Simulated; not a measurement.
Mo: single-point calculation

- system: Mo (1 atom in the cell)
- method: DFT, PBE, all-electron LAPW, scalar-relativistic, no spin polarisation

The structure derives from an entry of the Crystallography Open Database. It belongs to a series of runs on one base structure; here: equal xy, yz and zx shear strains of -1 %. Figures and captions count atoms from 1; the log counts them from 0 in places.

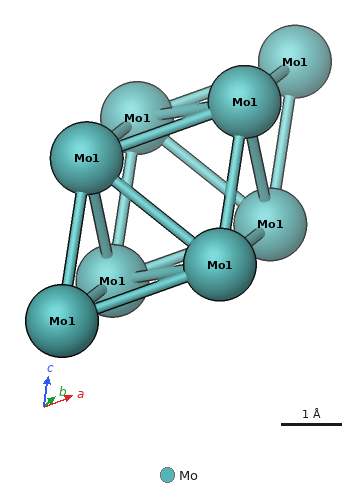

The structure (ball-and-stick view of the cell of the calculation, seen slightly off an axis; atoms are numbered from 1 in the order of the input). Near neighbours in the crystal (not all of them lie inside the picture): Mo has 12 Mo at 2.84 to 2.86 Å.

## Summary

```csv
quantity,value
outcome,converged
space group (tolerance 0.01 Å),R-3m (166)
electrons in bands,30
free energy,−110177.4319 eV
Fermi energy,21.847 eV
pressure,−4.52 GPa
largest force (length of the vector),under 0.001 eV/Å
hardware,"1 thread of an Arm (aarch64) CPU, shared host"
wall time,47 s
peak memory,0.63 GiB
```

## Input file
```yaml
crystal:
  lattice:
    - [-0.02015, 2.004925, 2.004925]
    - [2.004925, -0.02015, 2.004925]
    - [2.004925, 2.004925, -0.02015]
  atoms:
    - { symbol: Mo, position: [0.0, 0.0, 0.0] }
kpoints:
  mp_grid: { grid: [17, 17, 17] }
scf:
  occupations: { method: fermi_dirac, width: 0.08 }
hamiltonian:
  xc: pbe
  pseudopotentials: { kind: all_electron, lapw: { basis_error: 0.0005 } }
output:
  forces: true
  stress: true
  eigenvalues: true
```

## What the program printed
```
LAPW: plane waves up to 8.087 Å⁻¹, error target 5.0e-4 eV per atom; small_component_spin mean_spin; Mo in spheres of 1.418 Å, 30 of its electrons in bands, Dirac shells [] (how accurate: hamiltonian.pseudopotentials.lapw.basis_error, Limitations)
Engine: dft, aarch64-unknown-linux-gnu
Pseudopotentials: kind: all_electron
Pseudopotential: Mo, LAPW, valence charge 30, lapw/all_electron/scalar/gaussian/Mo, Koelling and Harmon's equation, gaussian nucleus
Functional definition: PBE
  parameter kappa = 0.804
  parameter beta = 0.06672455060314922
  exchange = pbe_x(kappa = kappa, mu = beta*pi^2/3)
  correlation = pbe_c(beta = beta)
Crystal: 1 atoms, lattice volume = 16.361 Å³
Basis set: ecut = 249.1753848854035 eV, 149 PW (Γ), exchange–correlation at level 2
Bands: 19, of which v1, the nominal top of the filled ones, is band 15 counted from 1 (14 counted from 0)
Symmetry: 12 space group operations
Space group: R-3m (ITA 166), of the structure as read, at distance tolerance 2.5e-5 Å
k-points: 489 of 4913
Non-local potential: Mo, projectors of the file, none
Initial density: superposition of atomic densities (chi_scale 0.1, normalization cell)
Initial wavefunctions: plane waves of lowest kinetic energy (no species holds an atomic orbital)
Functional: x = pbe(κ = 0.804, μ = 0.2195149727645171), c = pbe(β = 0.06672455060314922)
iter 1 solved again at ethr=6.26e-4 eV; its pass at ethr=1.00e-1 eV (dr2=1.88e-1 eV) is discarded
SCF iter   1: F=—  HF=-110178.014911 eV  |F-HF|=—  |Δ(HF+E_count)|=         —  Δρ=4.55e-2  dr2=1.89e-1  ethr=6.26e-4  ⟨swp⟩=2.5  Hψ=57417  notcnv=0
preconditioner: auto → none  [metal: Δε(μ)=0.012 eV  Ē_g=8.026 eV  σ=0.080 eV  W_gap=0.04  n_scr=8 (ndim 8)  ℏωp=22.5 eV  f_vac=0.000  D(μ)=1.34/eV (n_scr^D=14)  sad-step TF]
SCF iter   2: F=—  HF=-110177.445329 eV  |F-HF|=—  |Δ(HF+E_count)|=   5.70e-1  Δρ=1.75e-2  dr2=3.41e-2  ethr=6.26e-4  ⟨swp⟩=2.2  Hψ=28894  notcnv=0
SCF iter   3: F=—  HF=-110177.432428 eV  |F-HF|=—  |Δ(HF+E_count)|=         —  Δρ=7.52e-3  dr2=6.53e-3  ethr=1.14e-4  ⟨swp⟩=2.0  Hψ=26848  notcnv=0
the basis was enlarged: its passes take 607.9 KiB over the memory plan, 1 of 1 planned eigensolver slots
iter 4 solved again at ethr=2.04e-7 eV; its pass at ethr=2.18e-5 eV (dr2=6.13e-5 eV) is discarded
SCF iter   4: F=—  HF=-110177.431869 eV  |F-HF|=—  |Δ(HF+E_count)|=   5.59e-4  Δρ=6.83e-4  dr2=6.11e-5  ethr=2.04e-7  ⟨swp⟩=2.0  Hψ=45901  notcnv=0
SCF iter   5: F=—  HF=-110177.431866 eV  |F-HF|=—  |Δ(HF+E_count)|=   3.33e-6  Δρ=4.86e-5  dr2=3.11e-7  ethr=2.04e-7  ⟨swp⟩=2.0  Hψ=27108  notcnv=0
SCF iter   6: F=-110177.431866 eV  HF=-110177.431866 eV  |F-HF|=1.60e-8  |Δ(HF+E_count)|=   2.25e-7  Δρ=7.70e-6  dr2=1.04e-8  ethr=1.04e-9  ⟨swp⟩=3.0  Hψ=27991  notcnv=0
SCF 1 converged in 6 iterations: F = -110177.431866 eV  dr2 = 1.04e-8
SCF converged after 6 iterations
Free energy (F): -110177.431866 eV
Harris-Foulkes:  -110177.431866 eV  (|F-HF|=1.60e-8)
Internal energy: -110177.403047 eV  (E = F + TS)
E sigma→0 (E₀):  -110177.417456 eV
Entropy (-TS):   -0.028819 eV (-28.819 meV/atom)
Fermi energy:    21.847228 eV
--- Per-component energies (eV) ---
  E_band       = -4112.041139
  E_kinetic    = 114176.041250
  E_xc         = -3370.656205
  E_electrostatic = -220982.788092  (all electrons and nuclei)
  E_smearing   = -0.028819  (= −TS)
  E_closure    = 0.000000  (closes the sum)
  E_atoms      = -110166.923224  (free atoms, spherical and without spin; not in F)
  Σ components = -110177.431866   (vs F -110177.431866, Δ=0.00e0)
  Basis errors (estimates in eV, not in F): energy 1.0e-4 per atom: plane waves 8.0e-5 (4.1e-5 summed), levels above the bands 8.4e-66, relativity 4.0e-8, radial functions 1.9e-5, core shells 5.0e-8; eigenvalues (radial functions only) 1.5e-6; not estimated: angular momenta, meshes, grids; target (lapw.basis_error) 5.0e-4; muffin-tin radii Mo 1.418 Å
--- Forces (eV/Å), atoms counted from 1 ---
  atom   1  Mo     0.00000000     0.00000000     0.00000000
  max |Σ_I F_I| component: 0.00e0 eV/Å
--- Stress (GPa, compression-positive) ---
       -4.521208      -0.488127      -0.488127
       -0.488127      -4.521208      -0.488127
       -0.488127      -0.488127      -4.521208
  P = ⅓ Tr σ = -4.5212 GPa (-45.212 kbar)
--- Band table (eV; the first three rows and the last of 489) ---
  k-point 0: bands = ["-353.5498", "-353.5491", "-353.5491", "-195.4410", "-195.4410", "-195.4239", "-195.4207", "-195.4207", "-38.8843", "-12.2746", "-12.2746", "-12.2378", "15.1783", "21.0774", "21.0774", "21.3154", "23.7559", "23.7559", "34.8282"]
  k-point 1: bands = ["-353.5498", "-353.5491", "-353.5491", "-195.4410", "-195.4410", "-195.4239", "-195.4207", "-195.4207", "-38.8776", "-12.3153", "-12.2796", "-12.2458", "15.3154", "21.0001", "21.1349", "21.3648", "23.7074", "23.7097", "35.0863"]
  k-point 2: bands = ["-353.5498", "-353.5491", "-353.5491", "-195.4410", "-195.4410", "-195.4239", "-195.4207", "-195.4207", "-38.8584", "-12.4365", "-12.2940", "-12.2632", "15.7060", "20.7832", "21.2806", "21.5156", "23.6046", "23.6129", "35.7805"]
  k-point 488: bands = ["-353.5498", "-353.5491", "-353.5491", "-195.4410", "-195.4410", "-195.4239", "-195.4207", "-195.4207", "-38.6637", "-13.4799", "-12.4766", "-12.4531", "17.4523", "20.7914", "21.0347", "23.1023", "25.7268", "26.2757", "32.7420"]
```
